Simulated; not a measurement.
# What a change does: geometry relaxation on ZnSe

System: ZnSe (2 atoms in the cell).
Method of the first run: DFT PBE, scalar-relativistic, plane waves, PAW, no spin polarisation.

The structure derives from an entry of the Crystallography Open Database. Text and figures count atoms from 1; the logs count them from 0 in places.

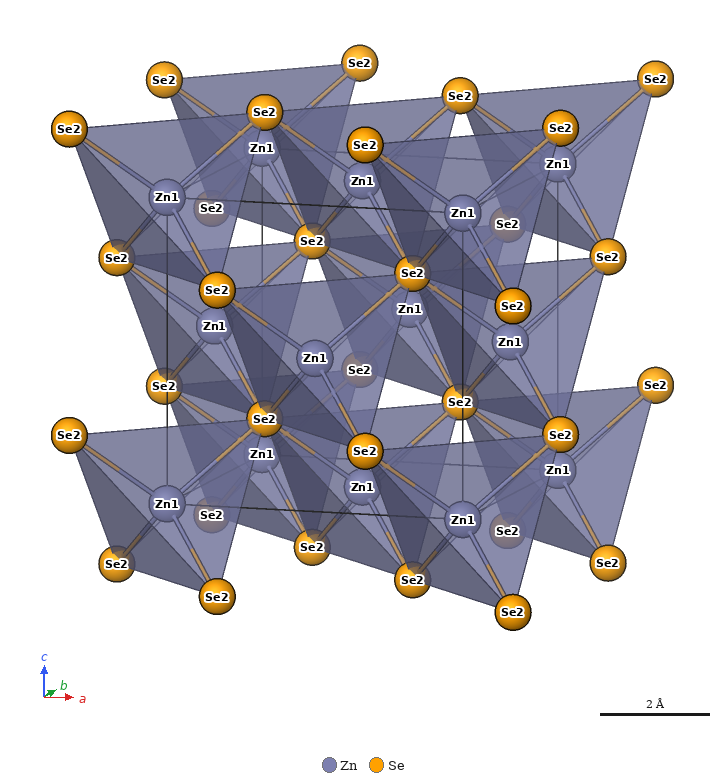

Fig. 1: The starting structure (polyhedral view of the cell 4 times as large as that of the calculation, set on its symmetry axes, seen slightly off an axis; polyhedra are completed across the faces of the cell; atoms are numbered from 1 in the order of the input).

Input file, the first run:
```yaml
crystal:
  lattice:
    - [0.0, 2.8659201405, 2.8659201405]
    - [2.8659201405, 0.0, 2.8659201405]
    - [2.8659201405, 2.8659201405, 0.0]
  atoms:
    - { symbol: Zn, position: [0.0, 0.0, 0.0] }
    - { symbol: Se, position: [0.75, 0.75, 0.75] }
basis:
  ecutwfc: 420
kpoints:
  mp_grid: { grid: [8, 8, 8] }
hamiltonian:
  xc: pbe
scf:
  occupations: { method: fixed }
output:
  forces: true
  stress: true
  eigenvalues: true
relax:
  adjacent_minimum: "off"
  f_tol: 0.001
  max_steps: 60
  cell: { stress_tol: 0.01 }
```

Launched with:
```bash
dft run input.yaml --threads 1 --pin off --max-ram 3072MiB --backend cpu --events-out ev --progress --plain --runs-dir out
```

Hardware: 1 thread of Intel Xeon (Sapphire Rapids), 64 GiB of memory available, shared host.

Output, shortened to warnings, some set-up lines, iterations and results (the first run):
```
Basis set: ecut = 420 eV, 941 PW (Γ), exchange–correlation on 60×60×60 points (8 copies of the dense FFT grid, shifted against one another)
Symmetry: 24 space group operations
k-points: 29 of 512 (time reversal used)
Initial density: superposition of atomic densities (neutral atoms: chi_scale 0, normalization atom), corrected by the library's trained network
[...]
SCF iter   1: F=—  HF=-8789.536572 eV  |F-HF|=—  |Δ(HF+E_count)|=         —  Δρ=7.96e-4  dr2=4.98e-4  ethr=1.77e-3  ⟨swp⟩=5.0  Hψ=2373  notcnv=0  defer=51
SCF iter   2: F=—  HF=-8789.536332 eV  |F-HF|=—  |Δ(HF+E_count)|=   2.41e-4  Δρ=3.98e-4  dr2=3.88e-5  ethr=1.78e-6  ⟨swp⟩=2.1  Hψ=1000  notcnv=0  defer=53
SCF iter   3: F=—  HF=-8789.536352 eV  |F-HF|=—  |Δ(HF+E_count)|=   2.05e-5  Δρ=1.83e-4  dr2=1.05e-5  ethr=1.39e-7  ⟨swp⟩=2.0  Hψ=765  notcnv=0  defer=33
SCF iter   4: F=—  HF=-8789.536355 eV  |F-HF|=—  |Δ(HF+E_count)|=   2.79e-6  Δρ=7.77e-5  dr2=1.27e-6  ethr=3.75e-8  ⟨swp⟩=2.0  Hψ=754  notcnv=0  defer=37
SCF iter   5: F=-8789.536360 eV  HF=-8789.536360 eV  |F-HF|=8.09e-8  |Δ(HF+E_count)|=   5.05e-6  Δρ=8.22e-6  dr2=2.50e-8  ethr=4.54e-9  ⟨swp⟩=2.0  Hψ=783  notcnv=0  defer=52
[... 12 lines ...]
SCF iter   4: F=—  HF=-8789.536356 eV  |F-HF|=—  |Δ(HF+E_count)|=  4.73e-11  Δρ=1.26e-7  dr2=1.22e-11  ethr=1.22e-13 (applied; sched 1.00e-12)  ⟨swp⟩=2.0  Hψ=928  notcnv=0  …
SCF iter   5: F=—  HF=-8789.536356 eV  |F-HF|=—  |Δ(HF+E_count)|=  1.82e-12  Δρ=3.89e-8  dr2=9.24e-13  ethr=4.36e-14 (applied; sched 1.00e-12)  ⟨swp⟩=3.0  Hψ=929  notcnv=0  …
SCF iter   6: F=-8789.536356 eV  HF=-8789.536356 eV  |F-HF|=1.82e-12  |Δ(HF+E_count)|=  1.82e-12  Δρ=1.19e-8  dr2=7.29e-14  ethr=1.00e-12  ⟨swp⟩=6.4  Hψ=2355  notcnv=0
SCF 3 converged in 6 iterations: F = -8789.536356 eV  dr2 = 7.29e-14
relax step   3: F+E_penalty+E_count = -8789.53635616 eV  Δ(F+E_penalty+E_count) = -3.711e-10 eV  max|allowed force component| = 4.684e-17 eV/Å  Δτ_max = 0.0000 Å  P = +0.007 …
basis re-selected at this cell: Δ(F+E_penalty+E_count) = -3.711e-10 eV, ΔP = +0.000 GPa vs the last step (what re-selecting the basis moved, of the pressure what is left beyond the Pulay correction that the steps carried, after the strain that the cell walked since its last selection, with what the …
SCF converged after 6 iterations
Free energy (F): -8789.536356 eV
Harris-Foulkes:  -8789.536356 eV  (|F-HF|=1.82e-12)
Internal energy: -8789.536356 eV  (E = F + TS)
E sigma→0 (E₀):  -8789.536356 eV
Fermi energy:    6.318053 eV
--- Per-component energies (eV) ---
  E_band       = -391.722836
  E_kinetic    = 249.337906
  E_local      = -4442.154203  (includes V_loc(G=0)·N_el)
  E_nonlocal   = 18.691654
  E_hartree    = 2055.475692
  E_xc         = -241.029291
  E_vxc        = -149.655235  (∫ρ·V_xc dr)
  E_paw        = -3739.770274  (= ΣΔE_a)
  E_vpaw       = -178.893412  (= ΣTr[D̂ρ^β])
  E_aug_tail   = -0.000934  (compensation charges beyond the density's cutoff)
  E_ewald      = -2690.086906
  E_smearing   = -0.000000  (= −TS)
  E_closure    = -0.000000  (closes the sum)
  Σ components = -8789.536356   (vs F -8789.536356, Δ=0.00e0)
--- Forces (eV/Å), atoms counted from 1 ---
  atom   1  Zn    -0.00000000     0.00000000     0.00000000
  atom   2  Se    -0.00000000    -0.00000000    -0.00000000
  max |Σ_I F_I| component: 6.36e-17 eV/Å
--- Stress (GPa, compression-positive) ---
        0.007296      -0.000000      -0.000000
       -0.000000       0.007296       0.000000
       -0.000000       0.000000       0.007296
  P = ⅓ Tr σ = 0.0073 GPa (0.073 kbar)
--- Relaxed structure (2 steps of the walk, 2 accepted, 1 SCFs on fresh bases) ---
  F+E_penalty+E_count = -8789.53635616 eV   max|allowed force component| = 4.684e-17 eV/Å   (the final SCF, on the basis selected at the relaxed cell)
  cell:  # Å, volume = 47.0974 Å³
    - [-1.85981079200689e-33, 2.8663043628345073, 2.8663043628345073]
    - [2.8663043628345073, 2.2419636944740594e-33, 2.8663043628345073]
    - [2.8663043628345073, 2.8663043628345073, 3.235561240888699e-33]
  atoms:
    - { symbol: Zn, position: [5.544090994253123e-34, -5.0400827220482935e-34, -4.816079045512814e-34] }
    - { symbol: Se, position: [0.7500000000000001, 0.7500000000000001, 0.7500000000000001] }
```

For the second run the input was changed thus:
```diff
-  mp_grid: { grid: [8, 8, 8] }
+  mp_grid: { grid: [8, 7, 9] }
+  max_iter: 75
```

What does this change do to the results?

The free energy of the second run is 0.02 meV per atom lower, which comes mainly from the change of mesh; a solver setting shouldn't move a converged energy. The number of SCF iterations is the same. The irreducible k-points go from 29 to 253. On the same kind of shared host the second run took about 5.2 times as long.

Output, shortened to warnings, some set-up lines, iterations and results (the second run):
```
Warning: crystal.symmetry: narrowed to the stabiliser of the k-point mesh — unitary ops 24 → 1; excluded 23 operations that carry a point of the 8×7×9 mesh (shift [0, 0, 0]) off the mesh (the run samples exactly the mesh kpoints.mp_grid names, as under crystal.symmetry.detect: false, and its converged state has the mesh's symmetry, not the crystal's; ε∞, the Born charges and the force constants …
Basis set: ecut = 420 eV, 941 PW (Γ), exchange–correlation on 60×60×60 points (8 copies of the dense FFT grid, shifted against one another)
Symmetry: 1 space group operations
k-points: 253 of 504 (time reversal used)
Initial density: superposition of atomic densities (neutral atoms: chi_scale 0, normalization atom), corrected by the library's trained network
[...]
SCF iter   1: F=—  HF=-8789.536598 eV  |F-HF|=—  |Δ(HF+E_count)|=         —  Δρ=8.01e-4  dr2=5.08e-4  ethr=1.77e-3  ⟨swp⟩=5.0  Hψ=20760  notcnv=0  defer=490
SCF iter   2: F=—  HF=-8789.536360 eV  |F-HF|=—  |Δ(HF+E_count)|=   2.38e-4  Δρ=4.18e-4  dr2=4.30e-5  ethr=1.81e-6  ⟨swp⟩=2.0  Hψ=8428  notcnv=0  defer=497
SCF iter   3: F=—  HF=-8789.536379 eV  |F-HF|=—  |Δ(HF+E_count)|=   1.87e-5  Δρ=1.85e-4  dr2=1.10e-5  ethr=1.54e-7  ⟨swp⟩=2.0  Hψ=6717  notcnv=0  defer=417
SCF iter   4: F=—  HF=-8789.536382 eV  |F-HF|=—  |Δ(HF+E_count)|=   3.08e-6  Δρ=7.82e-5  dr2=1.30e-6  ethr=3.95e-8  ⟨swp⟩=2.0  Hψ=6578  notcnv=0  defer=429
SCF iter   5: F=-8789.536387 eV  HF=-8789.536387 eV  |F-HF|=9.42e-8  |Δ(HF+E_count)|=   5.15e-6  Δρ=8.62e-6  dr2=2.41e-8  ethr=4.63e-9  ⟨swp⟩=2.0  Hψ=6831  notcnv=0  defer=483
[... 12 lines ...]
SCF iter   4: F=—  HF=-8789.536390 eV  |F-HF|=—  |Δ(HF+E_count)|=  6.55e-11  Δρ=7.82e-8  dr2=4.97e-12  ethr=5.68e-13 (applied; sched 1.00e-12)  ⟨swp⟩=2.0  Hψ=6524  notcnv=0  …
SCF iter   5: F=—  HF=-8789.536390 eV  |F-HF|=—  |Δ(HF+E_count)|=  1.82e-12  Δρ=4.85e-8  dr2=9.57e-13  ethr=1.77e-14 (applied; sched 1.00e-12)  ⟨swp⟩=2.0  Hψ=8068  notcnv=0  …
SCF iter   6: F=-8789.536390 eV  HF=-8789.536390 eV  |F-HF|=0.00e0  |Δ(HF+E_count)|=  1.82e-12  Δρ=1.01e-8  dr2=2.66e-14  ethr=1.00e-12  ⟨swp⟩=6.4  Hψ=20565  notcnv=0
SCF 3 converged in 6 iterations: F = -8789.536390 eV  dr2 = 2.66e-14
relax step   3: F+E_penalty+E_count = -8789.53639020 eV  Δ(F+E_penalty+E_count) = -6.703e-6 eV  max|allowed force component| = 3.178e-4 eV/Å  Δτ_max = 0.0000 Å  P = +0.007 …
basis re-selected at this cell: Δ(F+E_penalty+E_count) = -6.703e-6 eV, ΔP = -0.000 GPa vs the last step (what re-selecting the basis moved, of the pressure what is left beyond the Pulay correction that the steps carried, after the strain that the cell walked since its last selection, with what the …
SCF converged after 6 iterations
Free energy (F): -8789.536390 eV
Harris-Foulkes:  -8789.536390 eV  (|F-HF|=0.00e0)
Internal energy: -8789.536390 eV  (E = F + TS)
E sigma→0 (E₀):  -8789.536390 eV
Fermi energy:    6.318330 eV
--- Per-component energies (eV) ---
  E_band       = -391.722529
  E_kinetic    = 249.337418
  E_local      = -4442.139073  (includes V_loc(G=0)·N_el)
  E_nonlocal   = 18.691991
  E_hartree    = 2055.468504
  E_xc         = -241.029264
  E_vxc        = -149.655195  (∫ρ·V_xc dr)
  E_paw        = -3739.770374  (= ΣΔE_a)
  E_vpaw       = -178.893745  (= ΣTr[D̂ρ^β])
  E_aug_tail   = -0.000934  (compensation charges beyond the density's cutoff)
  E_ewald      = -2690.094657
  E_smearing   = -0.000000  (= −TS)
  E_closure    = -0.000000  (closes the sum)
  Σ components = -8789.536390   (vs F -8789.536390, Δ=0.00e0)
--- Forces (eV/Å), atoms counted from 1 ---
  atom   1  Zn     0.00010460     0.00031776     0.00003065
  atom   2  Se    -0.00010460    -0.00031775    -0.00003065
  max |Σ_I F_I| component: 2.82e-9 eV/Å
--- Stress (GPa, compression-positive) ---
        0.007782       0.000007       0.002042
        0.000007       0.005340       0.000536
        0.002042       0.000536       0.007868
  P = ⅓ Tr σ = 0.0070 GPa (0.070 kbar)
--- Relaxed structure (2 steps of the walk, 2 accepted, 1 SCFs on fresh bases) ---
  F+E_penalty+E_count = -8789.53639020 eV   max|allowed force component| = 3.178e-4 eV/Å   (the final SCF, on the basis selected at the relaxed cell)
  cell:  # Å, volume = 47.0970 Å³
    - [0.00014167976561107624, 2.866142970089672, 2.8664144788084633]
    - [2.8665508469716694, -8.624470933039961e-6, 2.8665647830450074]
    - [2.8663454872749328, 2.8660879146294795, 0.0001967352258033318]
  atoms:
    - { symbol: Zn, position: [-4.874229058318883e-6, 1.0722672521884783e-5, -1.0772013412526279e-5] }
    - { symbol: Se, position: [0.7500048742290584, 0.7499892773274781, 0.7500107720134127] }
```

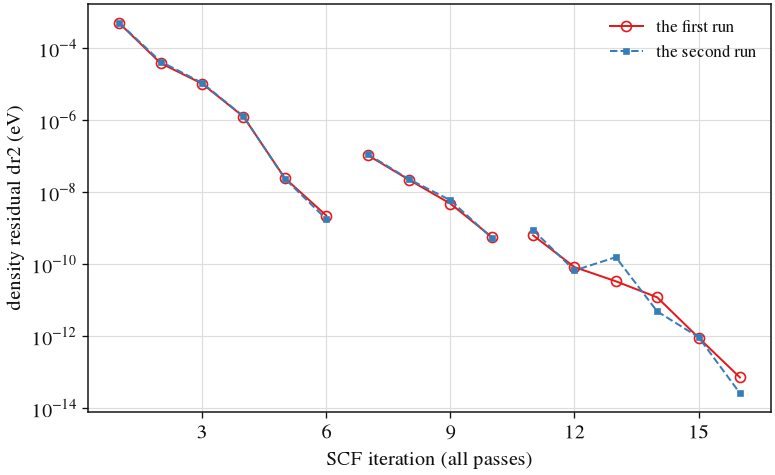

Fig. 2: Convergence of the two runs: density residual dr2 against the SCF iteration. A break in a curve parts two SCF passes. The first run takes 16 iterations in all, and the second run takes 16.

The two runs side by side:

```tsv
quantity	the first run	the second run
outcome	converged	converged
free energy per atom (eV)	−4394.7682	−4394.7682
gap on the mesh (eV)	1.15	1.15
pressure (GPa)	0.01	0.01
largest force (eV/Å)	0.000	0.000
SCF iterations	16	16
irreducible k-points	29	253
wall time (shared host)	8.2 s	42 s
```

For the second run: A setting was made wrong on purpose: a mesh that breaks the symmetry (`kpoints.mp_grid.grid`). It hardly changed the energy here: the run converged to that of the sound run within 1 meV per atom. Warnings: the k-point mesh lowers the symmetry that the run can use.
